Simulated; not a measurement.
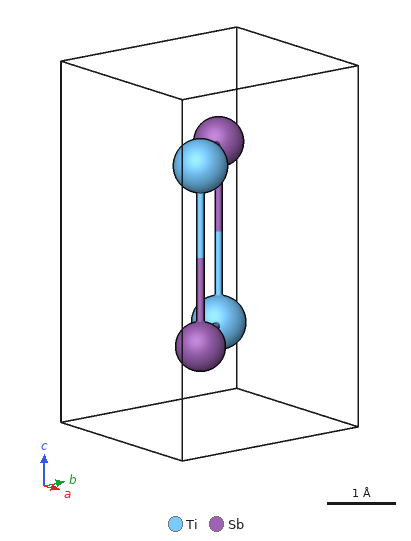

This ball-and-stick model is shown slightly off an axis. The parallelepiped is the conventional unit cell. Cell: a = 4.451 Å, b = 4.451 Å, c = 5.434 Å, α = 90.00°, β = 90.00°, γ = 120.00°.

Chemical formula TiSb. It takes space group P6_3/mmc (No. 194) on a primitive hexagonal lattice. Content of the cell: 2 Ti, 2 Sb (Z = 2). Ti bonds to five Sb in a trigonal bipyramidal arrangement at about 2.6 to 2.7 Å. The coordination shell of Sb holds five Ti in a trigonal bipyramidal arrangement at about 2.6 to 2.7 Å. The bonds build a three-dimensional framework.

The cell started as a structure listed in the Materials Project, with elements exchanged, so it need not be a known form of the compound. The cell was then strained or its atoms displaced on purpose. A calculation with the program used it as input.

At this level of theory the cell isn't at rest (compressed, at 14 GPa), so its distances can differ from those at equilibrium, the more so the softer the solid.

Time and hardware: the PBE single point behind this (4 atoms in its input) needed 33 s of wall time on one thread (processor not recorded). Command: `dft run input.yaml --threads 1 --pin off --max-ram 1331MiB --backend cpu --events-out ev --progress --plain --runs-dir out`. The program was a development build.
